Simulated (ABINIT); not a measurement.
**WS$_{2}$: geometry relaxation (part 4 of 4)**

WS$_{2}$ (3 atoms in the cell); Kohn-Sham DFT of a periodic cell, LDA, PseudoDojo NC SR LDA v0.4.1 standard, no spin polarisation (ABINIT 10.8.3); cutoff 952.4 eV, 8×8×2 k-mesh, fermi-dirac of 0.05 eV. The structure derives from a Materials Project entry.

Geometry of the input (Å; fractional positions):
```
3.1835  0.0000  0.0000
-1.5918  2.7570  0.0000
0.0000  0.0000  16.9506
W  0.0000  0.0000  0.0000
S  0.3333  0.6667  0.0920
S  0.3333  0.6667  0.9080
```

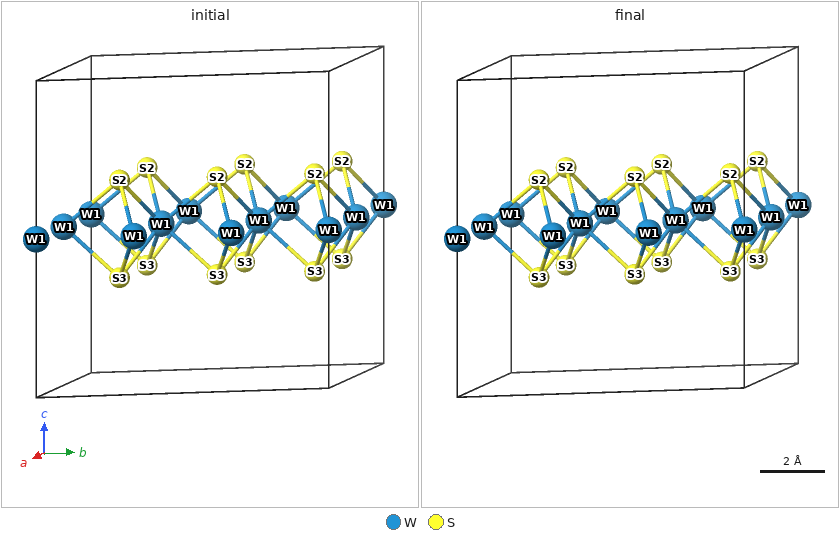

Figure 1. Before (left) and after (right) the relaxation, at one scale (ball-and-stick view of the 2 × 3 repeat of the cell, with the vacuum cut short, seen slightly off an axis). No atom moves by more than 0.005 Å relative to the cell. In the plane the drawn cell goes a 6.367 → 6.247 Å (−1.9 %), b 9.551 → 9.371 Å (−1.9 %). Distances before and after: W1–S2 2.410 → 2.384 Å. The space group stays P-6m2 (No. 187). Over 5 geometry steps the energy falls by 45.3 meV per cell of the calculation. The largest force component goes from 0.43 to 0.00028 eV/Å. (Atoms are counted from 1 in the order of the input.)

Cost: a run of the LDA cell relaxation behind this (3 atoms in its input) took 4.2 min of wall time on 4 MPI ranks of AMD EPYC 9R45 (Zen 5). The command was `mpirun --bind-to none -np 4 abinit run.abi > log 2>&1`. The host was shared with other jobs, which can slow a run.
